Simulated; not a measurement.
Input file:

```
crystal:
  lattice:
    - [-1.89126984, 1.89126984, 4.8075107874]
    - [1.89126984, -1.89126984, 4.8075107874]
    - [1.89126984, 1.89126984, -4.8075107874]
  atoms:
    - { symbol: Ti, position: [0.0, 0.0, 0.0] }
    - { symbol: Ti, position: [0.75, 0.25, 0.5] }
    - { symbol: O, position: [0.95715212, 0.45715212, 0.5] }
    - { symbol: O, position: [0.20715212, 0.20715212, 0.0] }
    - { symbol: O, position: [0.54284788, 0.04284788, 0.5] }
    - { symbol: O, position: [0.79284788, 0.79284788, 0.0] }
basis:
  ecutwfc: 420
kpoints:
  mp_grid: { grid: [10, 10, 10] }
hamiltonian:
  xc: pbesol
scf:
  occupations: { method: gaussian, width: 0.02 }
output:
  forces: true
  stress: true
  eigenvalues: true
  write_density: true
  write_potential: true
  elf: true
  volumetric_format: npy
relax:
  adjacent_minimum: "off"
  f_tol: 0.005
  max_steps: 80
  cell: { stress_tol: 0.05 }
```

Launched as:

```sh
dft run input.yaml --threads 8 --pin off --max-ram 16384MiB --backend cpu --events-out ev --progress --plain --runs-dir out
```

Below, planes, directions and counts refer to the conventional cell (a = 3.77 Å, b = 3.77 Å, c = 9.56 Å, α = 90.00°, β = 90.00°, γ = 90.00°).

The fields are those of the run's last geometry, not of the input's.

Space group I4₁/amd; a structure from a database of computed crystals, not necessarily the ambient phase; computed without spin polarisation.

Theory: DFT PBEsol, scalar-relativistic, plane waves, PAW.

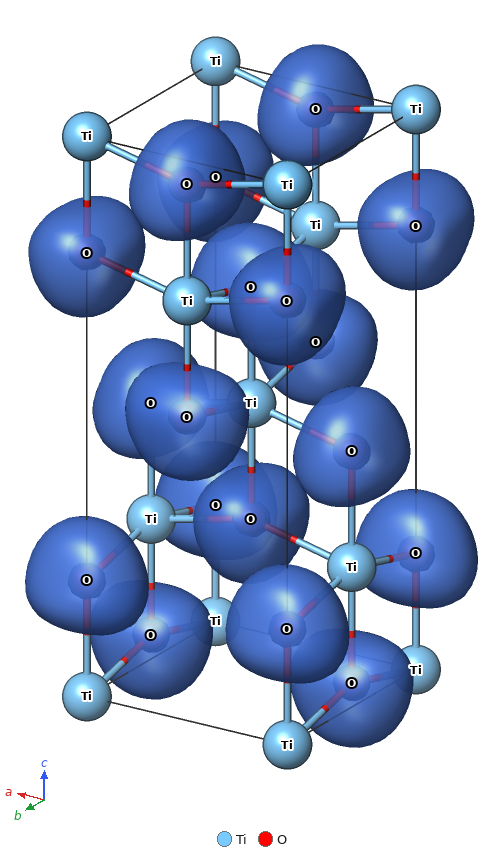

TiO$_{2}$. Isosurface of the electron localisation function at 0.6 (blue), seen at an oblique angle. Only the valence region is drawn (cores and ρ < 0.01 e/Å³ removed). Sticks mark near contacts.

> Where are the electrons localised?

The ELF exceeds this value in eight regions wrapped around O (the valence shell of each), counted in one cell of 12 atoms. Regions shared between cells count once. Along the contacts the grid gives the following. Ti–O (1.93 Å): the ELF peaks at about 0.80 in the valence shell of O, 0.6 Å from its nucleus, and is about 0.20 at the midpoint; no shared electron pair shows on this line. Ti–O (1.98 Å): the ELF peaks at about 0.85 in the valence shell of O, 0.6 Å from its nucleus, and is about 0.20 at the midpoint; no shared electron pair shows on this line.

> Does the calculation give a band gap?

It is gapped, with a Kohn–Sham gap of 2.1 eV on the k-point mesh, an upper bound to the gap of this method.

A run of the PBEsol cell relaxation behind this (6 atoms in its input) took 21 s on 8 threads of Arm Neoverse N1, with a peak memory of 0.59 GiB. The host was shared, so the time is rough. The program was a development build.
